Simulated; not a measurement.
**Band-structure calculation, with input and output: FeCo₃ (part 1 of 2)**

- system: FeCo₃ (Pm-3m, 4 atoms in the cell)
- method: DFT r2SCAN, scalar-relativistic, plane waves, PAW, spin-polarised

The structure derives from a Materials Project entry. Figures and captions count atoms from 1; the log counts them from 0 in places.

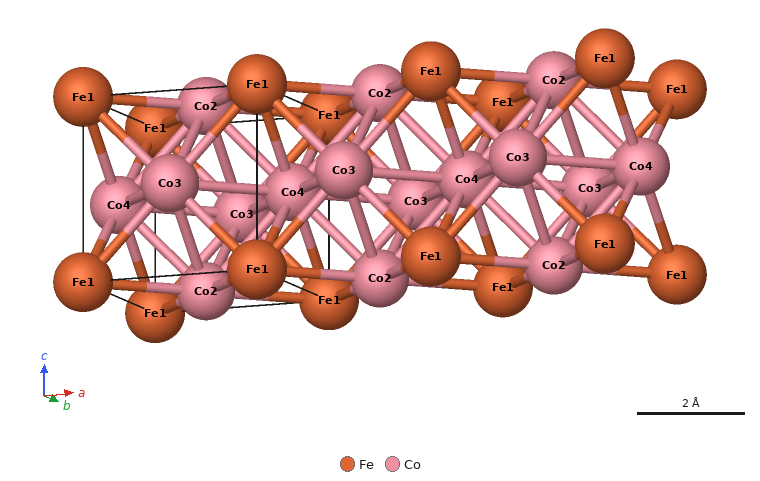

*The structure (ball-and-stick view of the cell of the calculation, repeated 3 × 1 × 1, seen at an oblique angle; atoms are numbered from 1 in the order of the input).*

Near neighbours in the crystal (not all of them lie inside the picture): Fe has 12 Co at 2.51 Å; Co has 8 Co at 2.51 Å and 4 Fe at 2.51 Å.

Results in brief

```csv
quantity,value
outcome,converged
space group (tolerance 0.01 Å),Pm-3m (221)
electrons treated,67
free energy,−19880.6180 eV
Fermi energy,18.565 eV
gap on the k-point mesh,none (metallic)
net moment of the cell,8.19 μB
integrated absolute moment,9.24 μB
pressure,−1.36 GPa
largest force (length of the vector),under 0.001 eV/Å
hardware,"1 thread of Intel Xeon (Sapphire Rapids), 32 GiB of memory available, shared host"
wall time,98 s
peak memory,0.82 GiB
```

Remarks

The electronic state found may not be the lowest one. Notes on the run: no lower state was ruled out.

Input file
```yaml
crystal:
  lattice:
    - [3.5450482607, 0.0, 0.0]
    - [0.0, 3.5450482607, 0.0]
    - [0.0, 0.0, 3.5450482607]
  atoms:
    - { symbol: Fe, position: [0.0, 0.0, 0.0], spin: 4.0 }
    - { symbol: Co, position: [0.5, 0.5, 0.0], spin: 3.0 }
    - { symbol: Co, position: [0.5, 0.0, 0.5], spin: 3.0 }
    - { symbol: Co, position: [0.0, 0.5, 0.5], spin: 3.0 }
basis:
  ecutwfc: 500
kpoints:
  mp_grid: { grid: [12, 12, 12] }
  band_path:
    path:
      - [[0.0, 0.0, 0.0], [0.0, 0.5, 0.0], [0.5, 0.5, 0.0], [0.0, 0.0, 0.0], [0.5, 0.5, 0.5], [0.0, 0.5, 0.0]]
      - [[0.5, 0.5, 0.5], [0.5, 0.5, 0.0]]
    npoints: 14
hamiltonian:
  xc: r2scan
scf:
  occupations: { method: gaussian, width: 0.1 }
  n_extra_bands: 10
output:
  forces: true
  stress: true
  eigenvalues: true
  populations: true
  dos: { projected: true, de: 0.02, nscf_kmesh: { grid: [18, 18, 18] } }
  bader: true
  write_density: true
  write_potential: true
  elf: true
  volumetric_format: npy
magnetization:
  spin_polarized: true
```

Launched with:
```bash
dft run input.yaml --threads 1 --pin off --max-ram 2560MiB --backend cpu --events-out ev --progress --plain --runs-dir out
```

Output
```
Warning: the band count 44 (scf.n_extra_bands) hosts the net moment |M| = 13.0000 μB (N_el = 67) but caps the reachable moment at 2·n_bands − N_el = 21.0000 μB, below the 48 bands that the automatic rule leaves for it — a moment growing past the seed, or the majority channel's smearing tail, pins there with fewer empty majority states than that count leaves; raise or omit scf.n_extra_bands unless the cap is intended
scf.n_extra_bands = 10 over 34 filled bands (N_el = 67.0): the run solves 44 bands
Engine: dft, x86_64-unknown-linux-gnu
Pseudopotentials: kind: paw
Pseudopotential: Fe, paw, valence charge 16, recommended cutoff 500 eV (meta_gga), Fe.paw
Pseudopotential: Co, paw, valence charge 17, recommended cutoff 500 eV (meta_gga), Co.paw
Functional definition: r2SCAN
  parameter k0 = 0.174
  parameter k1 = 0.065
  parameter a1 = 4.9479
  exchange = r2scan_x(k0 = k0, k1 = k1, a1 = a1)
  correlation = r2scan_c
Crystal: 4 atoms, lattice volume = 44.552 Å³
Basis set: ecut = 500 eV, 1141 PW (Γ), exchange–correlation on 108×108×108 points (64 copies of the dense FFT grid, shifted against one another)
Bands: 44, of which v1, the nominal top of the filled ones, is band 34 counted from 1 (33 counted from 0)
Symmetry: 48 space group operations
Space group: Pm-3m (ITA 221), of the structure as read, at distance tolerance 3.5e-5 Å
Magnetic group: BNS 221.92 (UNI 1594), of the structure as read, at distance tolerance 3.5e-5 Å
k-points: 84 of 1728
Non-local potential: Fe, projectors of the file, l = 0: 3, l = 1: 2, l = 2: 3, l = 3: 1
Non-local potential: Co, projectors of the file, l = 0: 3, l = 1: 2, l = 2: 3, l = 3: 1
PAW form: soft (Blöchl's): semilocal exchange-correlation on the pseudo side does not see the compensation charge
PAW frozen core: Fe, regenerated for the run's functional (the file was generated under x = pbe(κ = 0.804, μ = 0.2195149727645171), c = pbe(β = 0.06672455060314922))
PAW frozen core: Co, regenerated for the run's functional (the file was generated under x = pbe(κ = 0.804, μ = 0.2195149727645171), c = pbe(β = 0.06672455060314922))
PAW one-centre angular grid: Fe, 590 points (default); XC on 160 Gauss nodes
PAW one-centre angular grid: Co, 590 points (default); XC on 160 Gauss nodes
Initial density: superposition of atomic densities (chi_scale 0.1, normalization cell)
Starting moments: Σ|m| = 13 μB on 4 of 4 sites
Initial wavefunctions: pseudopotential atomic-orbital guess
Functional: x = r2scan, c = r2scan; τ floored in thin density (d = 2e-4 eV/Å³)
SCF iter   1: F=—  HF=-19877.420476 eV  |F-HF|=—  |Δ(HF+E_count)|=         —  Δρ=8.46e-2 (↑8.46e-2 ↓4.92e-2)  dr2=3.55e0  dr2_τ=5.26e-2  dr2_m=6.66e-1  M=10.118 μB ∫|m|=10.624 μB  β_m=1.00  ethr=3.10e-3  ⟨swp⟩=5.3  Hψ=23922  notcnv=0
Mixer restart at iter 1: flushing history
preconditioner: auto → Kerker (q_TF=auto, 2.920 Å⁻¹)  [metal: Δε(μ)=0.005 eV  Ē_g=8.709 eV  σ=0.100 eV  W_gap=0.03  n_scr=18 (ndim 8)  ℏωp=32.9 eV  f_vac=0.000  D(μ)=4.58/eV (n_scr^D=56)]
spin=Collinear: Kerker preconditioning applied to the charge; magnetization (m = ρ↑ − ρ↓) channel mixes plain (no charge-response kernel on spin).
SCF iter   2: F=—  HF=-19877.487234 eV  |F-HF|=—  |Δ(HF+E_count)|=   6.68e-2  Δρ=2.01e-2 (↑2.01e-2 ↓1.97e-2)  dr2=4.25e-1  dr2_τ=2.52e-2  dr2_m=3.08e-2  M=9.446 μB ∫|m|=10.544 μB  β_m=1.00  ethr=3.10e-3  ⟨swp⟩=2.1  Hψ=12046  notcnv=0  defer=378  κ⁻¹=1.0e0(r=1)
SCF iter   3: F=—  HF=-19878.648468 eV  |F-HF|=—  |Δ(HF+E_count)|=    1.16e0  Δρ=1.55e-2 (↑9.54e-3 ↓1.55e-2)  dr2=5.97e-2  dr2_τ=2.35e-3  dr2_m=2.81e-2  M=9.029 μB ∫|m|=10.339 μB  β_m=1.00  ethr=6.35e-4  ⟨swp⟩=2.1  Hψ=10089  notcnv=0  defer=390  κ⁻¹=5.5e-2(r=2)
SCF iter   4: F=—  HF=-19879.306111 eV  |F-HF|=—  |Δ(HF+E_count)|=         —  Δρ=2.86e-2 (↑2.86e-2 ↓2.15e-2)  dr2=2.35e-1  dr2_τ=3.09e-3  dr2_m=1.58e-1  M=8.724 μB ∫|m|=9.897 μB  β_m=1.00  ethr=8.91e-5  ⟨swp⟩=2.0  Hψ=11157  notcnv=0  defer=396
Mixer restart at iter 4: flushing history
SCF iter   5: F=—  HF=-19880.550046 eV  |F-HF|=—  |Δ(HF+E_count)|=    1.24e0  Δρ=5.80e-2 (↑2.20e-2 ↓5.80e-2)  dr2=1.45e0  dr2_τ=4.16e-3  dr2_m=1.87e-1  M=8.290 μB ∫|m|=9.444 μB  β_m=1.00  ethr=7.46e-5  ⟨swp⟩=2.2  Hψ=14572  notcnv=0  defer=399
SCF iter   6: F=—  HF=-19880.514180 eV  |F-HF|=—  |Δ(HF+E_count)|=   3.59e-2  Δρ=2.01e-2 (↑1.28e-2 ↓2.01e-2)  dr2=3.26e-1  dr2_τ=1.39e-2  dr2_m=6.12e-3  M=8.251 μB ∫|m|=9.364 μB  β_m=1.00  ethr=7.46e-5  ⟨swp⟩=2.5  Hψ=16472  notcnv=0  defer=412  κ⁻¹=1.0e0(r=1)
SCF iter   7: F=—  HF=-19880.602212 eV  |F-HF|=—  |Δ(HF+E_count)|=   8.80e-2  Δρ=6.82e-3 (↑6.04e-3 ↓6.82e-3)  dr2=6.53e-2  dr2_τ=3.65e-4  dr2_m=1.34e-4  M=8.222 μB ∫|m|=9.305 μB  β_m=1.00  ethr=7.46e-5  ⟨swp⟩=2.0  Hψ=14472  notcnv=0  defer=417  κ⁻¹=5.2e-2(r=2)
SCF iter   8: F=—  HF=-19880.618608 eV  |F-HF|=—  |Δ(HF+E_count)|=   1.64e-2  Δρ=3.74e-3 (↑3.54e-3 ↓3.74e-3)  dr2=1.96e-2  dr2_τ=3.08e-4  dr2_m=2.92e-5  M=8.201 μB ∫|m|=9.268 μB  β_m=1.00  ethr=7.46e-5  ⟨swp⟩=2.2  Hψ=10439  notcnv=0  defer=418  κ⁻¹=2.7e-3(r=3)
SCF iter   9: F=—  HF=-19880.608486 eV  |F-HF|=—  |Δ(HF+E_count)|=   1.01e-2  Δρ=3.29e-3 (↑2.48e-3 ↓3.29e-3)  dr2=4.37e-3  dr2_τ=1.43e-4  dr2_m=1.36e-4  M=8.174 μB ∫|m|=9.218 μB  β_m=1.00  ethr=2.93e-5  ⟨swp⟩=2.0  Hψ=12695  notcnv=0  defer=420  κ⁻¹=6.4e-4(r=4)
SCF iter  10: F=—  HF=-19880.613767 eV  |F-HF|=—  |Δ(HF+E_count)|=   5.28e-3  Δρ=2.55e-3 (↑1.87e-3 ↓2.55e-3)  dr2=3.45e-3  dr2_τ=5.81e-5  dr2_m=9.83e-5  M=8.178 μB ∫|m|=9.223 μB  β_m=1.00  ethr=6.53e-6  ⟨swp⟩=2.0  Hψ=10695  notcnv=0  defer=420  κ⁻¹=8.1e-5(r=5)
SCF iter  11: F=—  HF=-19880.616454 eV  |F-HF|=—  |Δ(HF+E_count)|=   2.69e-3  Δρ=7.31e-4 (↑4.98e-4 ↓7.31e-4)  dr2=4.59e-4  dr2_τ=3.22e-6  dr2_m=1.96e-5  M=8.198 μB ∫|m|=9.253 μB  β_m=1.00  ethr=5.15e-6  ⟨swp⟩=2.0  Hψ=13631  notcnv=0  defer=420  κ⁻¹=9.7e-6(r=6)
SCF iter  12: F=—  HF=-19880.617692 eV  |F-HF|=—  |Δ(HF+E_count)|=   1.24e-3  Δρ=3.99e-4 (↑2.52e-4 ↓3.99e-4)  dr2=1.12e-4  dr2_τ=1.34e-6  dr2_m=5.14e-6  M=8.192 μB ∫|m|=9.245 μB  β_m=1.00  ethr=6.85e-7  ⟨swp⟩=2.1  Hψ=9696  notcnv=0  defer=422  κ⁻¹=7.7e-6(r=7)
SCF iter  13: F=—  HF=-19880.617852 eV  |F-HF|=—  |Δ(HF+E_count)|=   1.61e-4  Δρ=2.45e-4 (↑1.86e-4 ↓2.45e-4)  dr2=3.96e-5  dr2_τ=3.45e-7  dr2_m=1.06e-6  M=8.186 μB ∫|m|=9.234 μB  β_m=1.00  ethr=1.67e-7  ⟨swp⟩=2.0  Hψ=13039  notcnv=0  defer=422  κ⁻¹=3.8e-6(r=8)
SCF iter  14: F=—  HF=-19880.617936 eV  |F-HF|=—  |Δ(HF+E_count)|=   8.35e-5  Δρ=1.33e-4 (↑1.05e-4 ↓1.33e-4)  dr2=1.30e-5  dr2_τ=1.02e-7  dr2_m=3.00e-7  M=8.187 μB ∫|m|=9.235 μB  β_m=1.00  ethr=5.90e-8  ⟨swp⟩=2.0  Hψ=12320  notcnv=0  defer=422  κ⁻¹=3.2e-6(r=8)
SCF iter  15: F=—  HF=-19880.617997 eV  |F-HF|=—  |Δ(HF+E_count)|=   6.11e-5  Δρ=4.18e-5 (↑3.43e-5 ↓4.18e-5)  dr2=1.83e-6  dr2_τ=2.47e-8  dr2_m=5.52e-8  M=8.188 μB ∫|m|=9.238 μB  β_m=1.00  ethr=1.94e-8  ⟨swp⟩=2.0  Hψ=13028  notcnv=0  defer=422  κ⁻¹=1.8e-6(r=8)
SCF iter  16: F=—  HF=-19880.617995 eV  |F-HF|=—  |Δ(HF+E_count)|=   2.07e-6  Δρ=2.30e-5 (↑2.30e-5 ↓2.03e-5)  dr2=4.35e-7  dr2_τ=4.96e-9  dr2_m=1.41e-8  M=8.189 μB ∫|m|=9.238 μB  β_m=1.00  ethr=2.73e-9  ⟨swp⟩=2.0  Hψ=9281  notcnv=0  defer=422  κ⁻¹=1.2e-6(r=8)
SCF iter  17: F=—  HF=-19880.617996 eV  |F-HF|=—  |Δ(HF+E_count)|=   1.37e-6  Δρ=1.96e-5 (↑1.31e-5 ↓1.96e-5)  dr2=1.88e-7  dr2_τ=3.65e-9  dr2_m=1.58e-8  M=8.188 μB ∫|m|=9.238 μB  β_m=1.00  ethr=6.49e-10  ⟨swp⟩=2.0  Hψ=12706  notcnv=0  defer=422  κ⁻¹=4.4e-6(r=8)
SCF iter  18: F=—  HF=-19880.617996 eV  |F-HF|=—  |Δ(HF+E_count)|=   5.99e-7  Δρ=6.41e-6 (↑5.93e-6 ↓6.41e-6)  dr2=1.25e-8  dr2_τ=5.95e-10  dr2_m=5.02e-9  M=8.188 μB ∫|m|=9.238 μB  β_m=1.00  ethr=2.81e-10  ⟨swp⟩=2.0  Hψ=13032  notcnv=0  defer=422  κ⁻¹=7.7e-7(r=8)
SCF iter  19: F=—  HF=-19880.617996 eV  |F-HF|=—  |Δ(HF+E_count)|=   4.76e-7  Δρ=5.62e-6 (↑2.97e-6 ↓5.62e-6)  dr2=9.40e-9  dr2_τ=1.74e-10  dr2_m=3.20e-9  M=8.188 μB ∫|m|=9.238 μB  β_m=1.00  ethr=1.86e-11  ⟨swp⟩=2.0  Hψ=12814  notcnv=0  defer=422  κ⁻¹=4.5e-6(r=8)
SCF iter  20: F=-19880.617996 eV  HF=-19880.617996 eV  |F-HF|=7.93e-9  |Δ(HF+E_count)|=   1.90e-7  Δρ=3.62e-6 (↑1.82e-6 ↓3.62e-6)  dr2=1.17e-8  dr2_τ=7.69e-11  dr2_m=5.71e-10  M=8.188 μB ∫|m|=9.238 μB  ethr=1.40e-11  ⟨swp⟩=10.3  Hψ=48771  notcnv=0
SCF 1 converged in 20 iterations: F = -19880.617996 eV  dr2 = 1.17e-8
  greatest PAW one-centre occupation: 1.005 electrons in one spin orbital (limit 2), on the Fe atom at site 0 (counted from 0), in its partial waves of l = 1
```

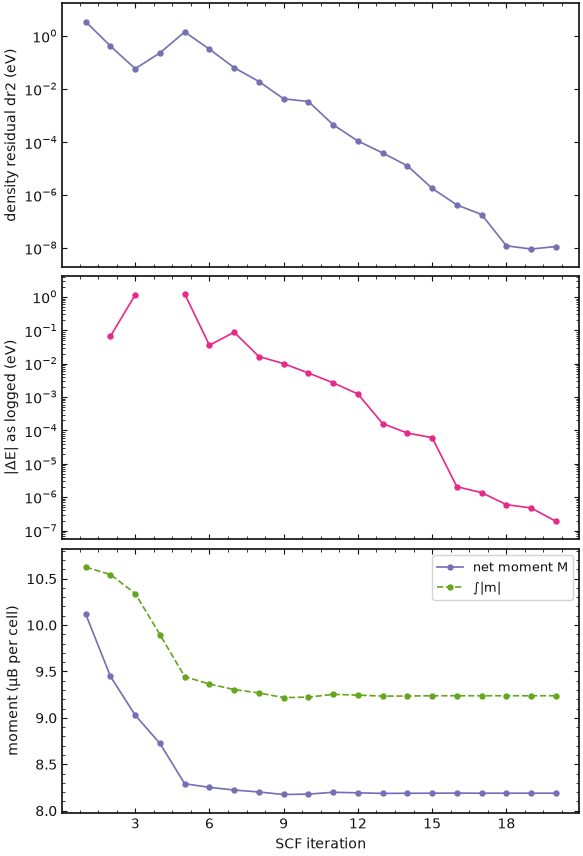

*Convergence of the self-consistent field: density residual dr2, size of the energy change and magnetic moment against the SCF iteration.*

The residual falls unevenly and jumps up by a factor of two or more 2 times on the way down. The net moment goes from 10.1 to 8.2 μB per cell.

```
this state was not tested for a lower state beside it, because the mixer in use, unlike msr1, does not test its closes by its own steps (another_mixer; see scf.mixing.algorithm and scf.lower_state_search)
NSCF: frozen V_eff on 86 k-points
NSCF: frozen V_eff on 220 k-points
SCF converged after 20 iterations
Magnetization: 8.1884 μB (37.5942 up, 29.4058 down)
Absolute magnetization: 9.2424 μB (∫|ρ↑−ρ↓|, with the PAW one-centre terms)
Spin contamination: 0.2818 ħ² per cell (⟨S²⟩ above its minimum at these occupations)
Per-site moments (μB) at R_I (Å): [(2.930029859369342, 1.0340251617195002), (1.9050468751959269, 1.0340251617195002), (1.9050468751959282, 1.0340251617195002), (1.9050468751959304, 1.0340251617195002)]
Free energy (F): -19880.617996 eV
Harris-Foulkes:  -19880.617996 eV  (|F-HF|=7.93e-9)
Internal energy: -19880.606899 eV  (E = F + TS)
E sigma→0 (E₀):  -19880.612448 eV
Entropy (-TS):   -0.011097 eV (-2.774 meV/atom)
Fermi energy:    18.565201 eV
```
